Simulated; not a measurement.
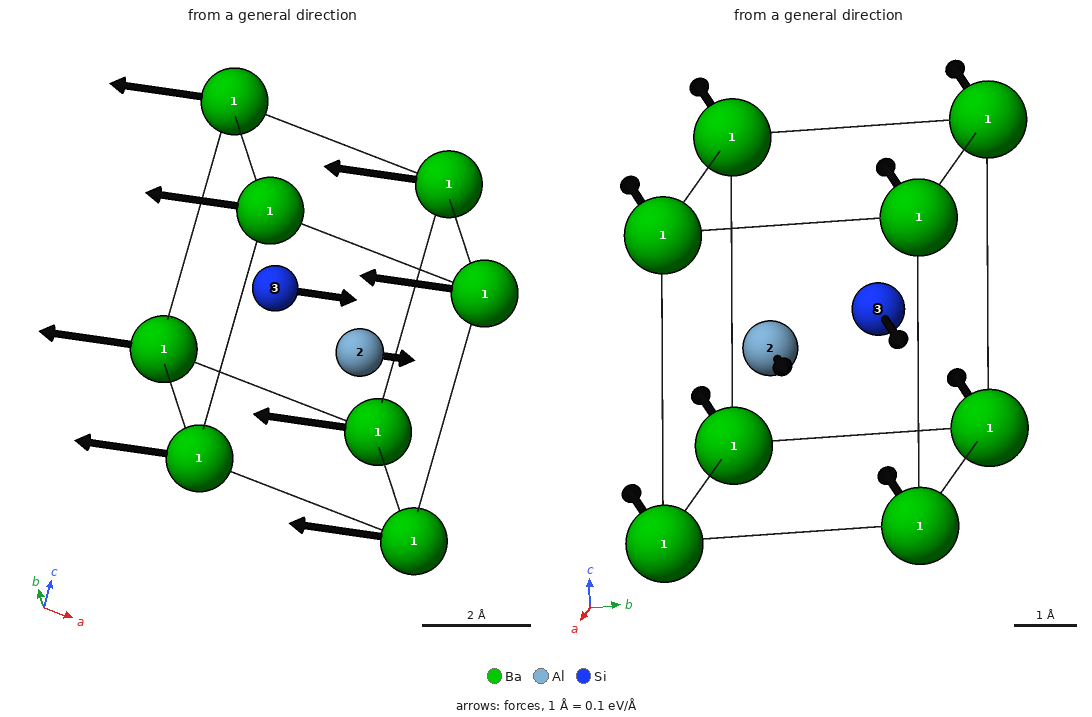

A spheres-only rendering, viewed from two general directions. The simulation cell is outlined; an atom on or near a face, edge or corner is repeated at each equivalent position. The arrows are the computed forces on the atoms.

System: BaAlSi. Level of theory and settings: DFT PBE, scalar-relativistic, plane waves, PAW, an energy cutoff of 420 eV, a 10×10×8 grid in reciprocal space, Gaussian smearing of 0.1 eV, no spin polarisation.

Is the structure at rest?

No. The atoms still feel forces of up to about 0.18 eV/Å, above a usual threshold of 0.01 to 0.03 eV/Å.

Which atom feels the largest force?

Ba1, about 0.18 eV/Å.

How big are the forces on each element on average?

Mean magnitudes: about Ba 0.18 eV/Å, Al 0.066 eV/Å, Si 0.12 eV/Å.

Provenance: a structure listed in the Materials Project. The cell was then strained or its atoms displaced on purpose. The program was used for an electronic-structure calculation on it.

Cost: the PBE single point behind this (3 atoms in its input) took 99 s (wall time) on one thread (processor not recorded). The program was a development build.
